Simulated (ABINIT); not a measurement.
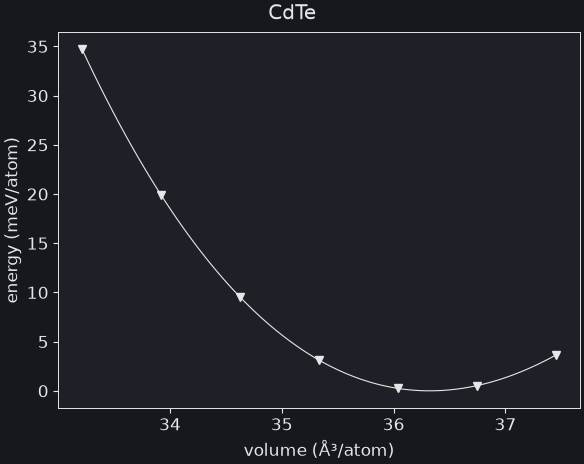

The plot gives the computed energy against volume for CdTe, space group P6_3mc (No. 186).

Structure:
```xyz
4
Lattice="4.6333 0.0000 0.0000 -2.3166 4.0125 0.0000 0.0000 0.0000 7.6024" Properties=species:S:1:pos:R:3 pbc="T T T"
Te    2.3166    1.3375    6.6494
Te    0.0000    2.6750    2.8481
Cd    2.3166    1.3375    3.8040
Cd    0.0000    2.6750    0.0028
```

How it was computed, with ABINIT 10.8.3: plane-wave DFT, no spin polarisation; energies at scaled volumes of the given cell, shape and fractions fixed, counted from the fit's minimum, third-order Birch-Murnaghan fit. Level: PBE.

```csv
setting,value
k mesh,7×7×4
occupations,Fermi–Dirac
smearing width,0.05 eV
potentials,JTH PAW PBE v2.0
wave cutoff,598.7 eV
program settings,ecut fine grid 1197.3 eV
```

This calculation gives: equilibrium volume 36.32 Å³/atom and bulk modulus 35.2 GPa.

Now Te is replaced by S on all its sites, which gives CdS in the same structure. Predict the effect.

The equilibrium volume falls from 36.32 to 26.07 Å³/atom (−28 %) and the bulk modulus rises from 35.2 to 52.8 GPa (+50 %).

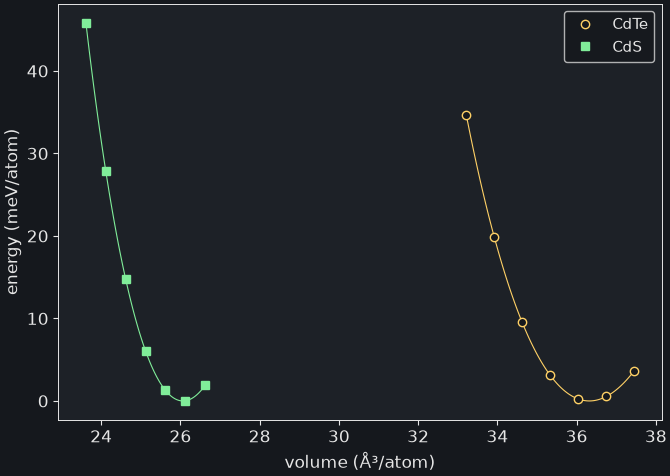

The two results together.

For both, limits of the calculation: pressures at fixed basis lie under the slope of the energies; shape and atomic fractions are frozen while scaling, which makes layered, chain and framework solids too stiff.

V0 and the bulk modulus come from third-order Birch–Murnaghan fits.

Run times: of two timed runs behind this (PBE equation of state; inputs of 4 atoms), the shorter took 7.8 min of wall time and the longer 12 min, on one thread of Arm Neoverse V2. Launch command: `abinit run.abi > log 2>&1`. The hosts were shared, so the times are rough.
